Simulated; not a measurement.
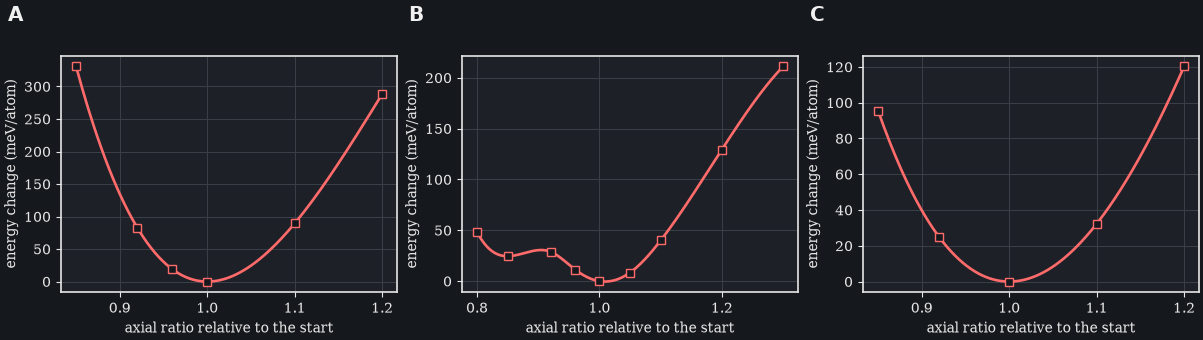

Each panel shows the energy change against relative axial ratio for one of these solids: CuO, Cccm (No. 66), 10.7 Å³/atom, path axial; Si₂Mo, I4/mmm (No. 139), 13.3 Å³/atom, path tetragonal; TaRu, P4/mmm (No. 123), 15.8 Å³/atom, path tetragonal.

Calculation: deformation of a crystal at fixed volume, lengths along the axis scaled against those across it, fractional coordinates fixed, by plane-wave density functional theory with PAW datasets, free energies less that of the undisturbed cell, pressure positive in compression; scalar-relativistic. Level: PBEsol, no spin polarisation.

Question: Match the panels to the solids.

Answer: A is Si₂Mo (energy change from 0 meV/atom to 331 meV/atom); B is TaRu (energy change from 0 meV/atom to 211 meV/atom); C is CuO (energy change from 0 meV/atom to 120 meV/atom).

For CuO, limits of the calculation: no spin polarisation, a magnetic state may lie lower; the atomic fractions, and in a volume scan the shape, are frozen while scaling, which makes layered, chain and framework solids too stiff.

For Si₂Mo, limits of the calculation: the atomic fractions, and in a volume scan the shape, are frozen while scaling, which makes layered, chain and framework solids too stiff.

For TaRu, limits of the calculation: reference crystal is not relaxed; the atomic fractions, and in a volume scan the shape, are frozen while scaling, which makes layered, chain and framework solids too stiff.

Timing: 20 of the runs behind this (PBEsol single point; inputs of 2 to 4 atoms) took 11 to 38 s of wall time each (median 24 s), on one thread of Arm Neoverse V2 or Intel Xeon Platinum 8488C (Sapphire Rapids). Launch command: `dft run input.yaml --threads 1 --pin off --max-ram 2560MiB --backend cpu --events-out ev --progress --plain --runs-dir out`. The hosts were shared with other jobs. The program was a development build.
